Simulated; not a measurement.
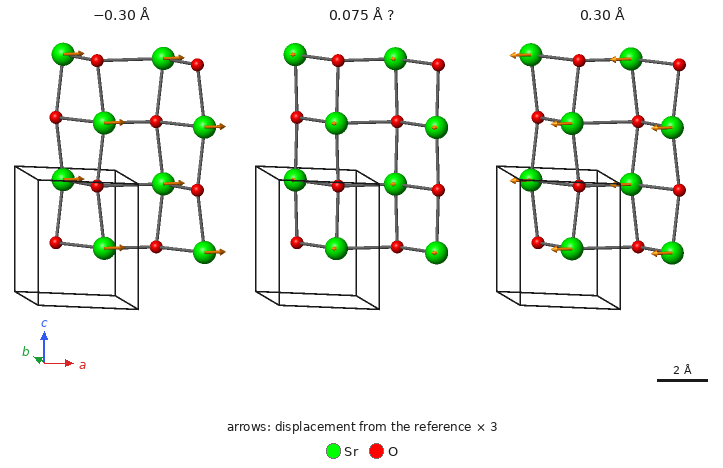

A crystal of SrO (P6_3mc): the whole Sr sublattice is shifted rigidly, towards the nearest copy of atom 4 (O) at 2.468 Å, all else fixed. A ball-and-stick model of the cell of the calculation, repeated 2 × 1 × 2 with one cell outlined, seen slightly off an axis. Orange arrows: displacements from the reference.

All numbers below come from an electronic-structure code, DFT PBEsol, scalar-relativistic, plane waves, PAW. (plane-wave cutoff 420 eV; k-point mesh 6 × 6 × 6; occupations gaussian; smearing width 0.05 eV; no spin polarisation). Energies (free energies at the smearing named) are counted from the cell as listed in its source, which wasn't relaxed.

```
displacement (Å)  ΔE (meV/cell)
          −0.300            442
          −0.225            239
          −0.150            103
           0.000              0
           0.075              ?
           0.150            103
           0.225            239
           0.300            442
```

Question: Estimate the missing energy from the other rows, and compare with the calculation.

Answer: A straight line between the two neighbours gives 52 meV/cell. A cubic through the four nearest rows (−0.150, 0.000, 0.150, 0.225) gives, with Lagrange weights, (−0.0500)(103) + (0.5000)(0) + (0.7500)(103) + (−0.2000)(239) = 24 meV/cell. The calculation gives 25 meV/cell, so the cubic is 1 meV/cell too low and the straight line 27 meV/cell too high, as the curve bends upwards here.

The whole profile:

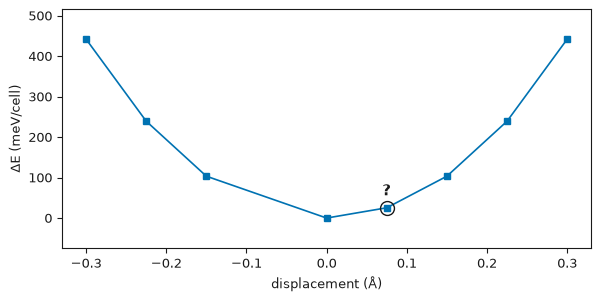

Time and hardware: 8 of the runs behind this (PBEsol single point; inputs of 4 atoms) needed 4.5 to 14 s of wall time each (median 12 s), on one thread (processor not recorded). The program was a development build.
